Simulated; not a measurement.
Al2O3

Input file:

```
crystal:
  lattice:
    - [2.3960137044, 1.3833391572, 4.3605553615]
    - [-2.3960137044, 1.3833391572, 4.3605553615]
    - [0.0, -2.7666783145, 4.3605553615]
  atoms:
    - { symbol: Al, position: [0.85216, 0.85216, 0.85216] }
    - { symbol: Al, position: [0.64784, 0.64784, 0.64784] }
    - { symbol: Al, position: [0.14784, 0.14784, 0.14784] }
    - { symbol: Al, position: [0.35216, 0.35216, 0.35216] }
    - { symbol: O, position: [0.05668, 0.75, 0.44332] }
    - { symbol: O, position: [0.75, 0.44332, 0.05668] }
    - { symbol: O, position: [0.44332, 0.05668, 0.75] }
    - { symbol: O, position: [0.94332, 0.25, 0.55668] }
    - { symbol: O, position: [0.25, 0.55668, 0.94332] }
    - { symbol: O, position: [0.55668, 0.94332, 0.25] }
hamiltonian:
  xc: revpbe
  pseudopotentials: { kind: paw }
kpoints:
  mp_grid: { grid: [7, 7, 7] }
scf:
  occupations: { method: fermi_dirac, width: 0.05 }
output:
  forces: true
  stress: true
  eigenvalues: true
  write_density: true
  write_potential: true
  elf: true
  volumetric_format: npy
```

Command:

```sh
dft run input.yaml --threads 2 --pin off --max-ram 5120MiB --backend cpu --events-out ev --progress --plain --runs-dir out
```

Below, planes, directions and counts refer to the conventional cell (a = 4.79 Å, b = 4.79 Å, c = 13.08 Å, α = 90.00°, β = 90.00°, γ = 120.00°).

Space group R-3c; computed pressure about 6 GPa in this cell.

Method: Kohn-Sham DFT of a periodic cell, revPBE, built-in PAW.

The density is the valence pseudo-density of a PAW calculation; it isn't the true density close to the nuclei.

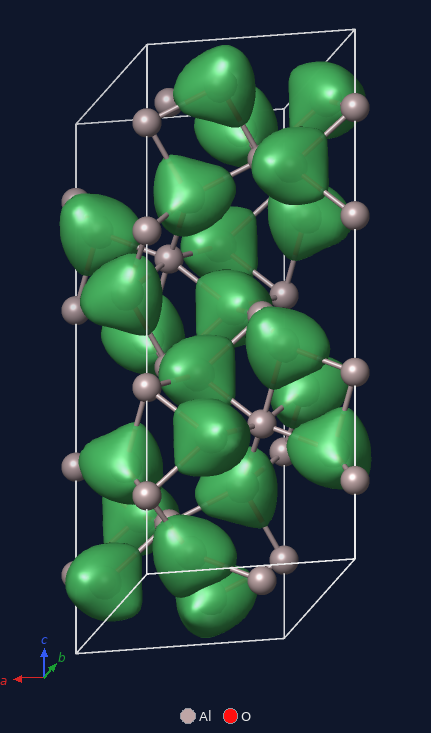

Figure 1. Isosurface of the ELF at 0.7 (green), seen at an oblique angle. Only the valence region is drawn (cores and ρ < 0.01 e/Å³ removed). Sticks mark near contacts.

> What do the ELF domains correspond to?

The ELF exceeds this value in 18 regions on O in which the atom's valence shell and bonds are merged, counted in one cell of 30 atoms. Any copies at cell faces, edges or corners count once. Profiles from the grid: Al–O (1.87 Å): the ELF peaks at about 0.85 in the valence shell of O, 0.7 Å from its nucleus, and is about 0.80 at the midpoint. Al–O (1.99 Å): the ELF peaks at about 0.85 in the valence shell of O, 0.7 Å from its nucleus, and is about 0.75 at the midpoint.

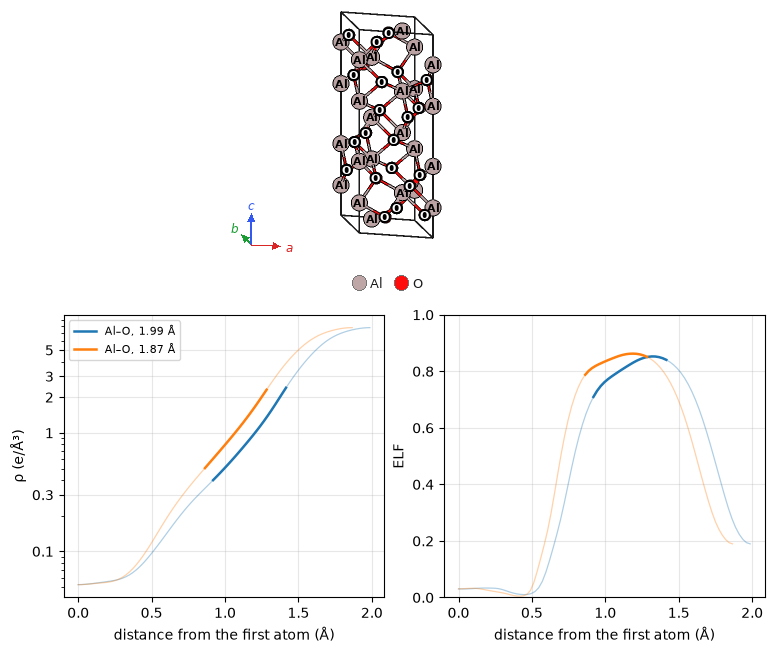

Figure 2. Valence pseudo-density and electron localisation function along straight lines between neighbouring atoms. Thin, pale parts lie inside the atomic spheres. The structure is drawn too.

> Compare the contacts.

Al–O (1.99 Å): ρ is about 0.5 e/Å³ halfway; the ELF peaks at about 0.85 in the valence shell of O, 0.7 Å from its nucleus, and is about 0.75 at the midpoint.
Al–O (1.87 Å): the density is about 0.63 e/Å³ at the midpoint; the ELF peaks at about 0.85 in the valence shell of O, 0.7 Å from its nucleus, and is about 0.80 at the midpoint.

> Does the calculation give a band gap?

It is gapped, with a Kohn–Sham gap of 6.0 eV on the k-point mesh (the band edges may lie off the mesh, which would make the gap smaller).

Timing: the revPBE single point behind this (10 atoms in its input) took 3.6 s (wall time) on 2 threads of Intel Xeon at 2.6 GHz (Ice Lake), with a peak memory of 0.47 GiB. The host was shared, and the program was a development build.
